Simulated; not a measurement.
## Electronic structure of PbSe in real space

```
Pb Se
1.0
     3.06215    0.00000   -3.06215
     0.00000   -3.06215    3.06215
    -6.12430   -6.12430   -6.12430
Pb Se
3 3
Direct
  0.00000 0.00000 0.99646
  0.33333 0.66667 0.66313
  0.66667 0.33333 0.32980
  0.66667 0.33333 0.83333
  0.00000 0.00000 0.50000
  0.33333 0.66667 0.16667
```

Space group R3m; changed on purpose from its base cell (all Pb atoms moved +0.037 Å, as atom 1 along Cartesian [1 1 1]); computed pressure about 2 GPa in this cell.

The calculation used DFT PBE, scalar-relativistic, plane waves, PAW.

Core electrons are frozen (PAW), and the valence fields are smoothed inside the atomic spheres.

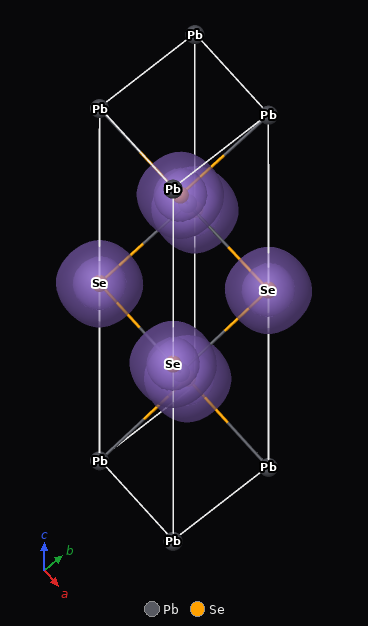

Figure 1. Isosurface of the ELF at 0.75 (purple), seen at an oblique angle. Only the valence region is drawn (cores and ρ < 0.01 e/Å³ removed). Sticks mark near contacts.

What do the ELF domains correspond to?

Answer. At this value the surface marks out three regions wrapped around Se (the valence shell of each), counted in one cell of 6 atoms. Any copies at cell faces, edges or corners count once. Profiles from the grid: Pb–Se (3.04 Å): the ELF is about 0.30 at the midpoint. Pb–Se (3.08 Å): the ELF is about 0.30 at the midpoint.

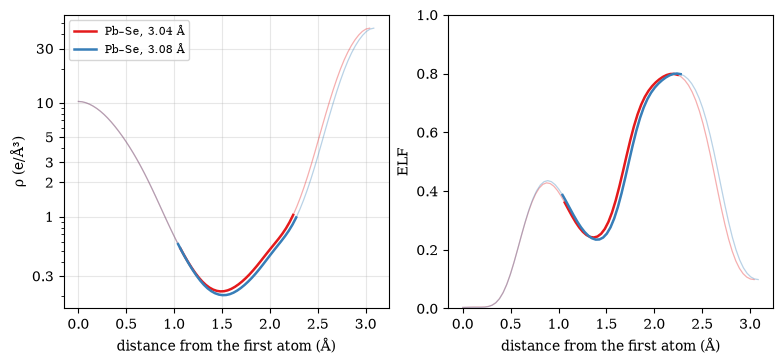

Figure 2. Valence pseudo-density and ELF along straight lines between neighbouring atoms. Thin, pale parts lie inside the atomic spheres.

Compare the contacts.

Answer. Pb–Se (3.04 Å): ρ is about 0.22 e/Å³ halfway; the ELF is about 0.30 at the midpoint.
Pb–Se (3.08 Å): the density is about 0.2 e/Å³ at the midpoint; the ELF is about 0.30 at the midpoint.

Metal or insulator at this level of theory?

Answer. It is gapped, with a Kohn–Sham gap of 0.30 eV on the k-point mesh, an upper bound to the gap of this method.

The PBE single point behind this (2 atoms in its input) took 16 s of wall time on one thread of Arm Neoverse V1, with a peak memory of 0.42 GiB. Command: `dft run input.yaml --threads 1 --pin off --max-ram 2560MiB --backend cpu --events-out ev --progress --plain --runs-dir out`. The host was shared, and the program was a development build.
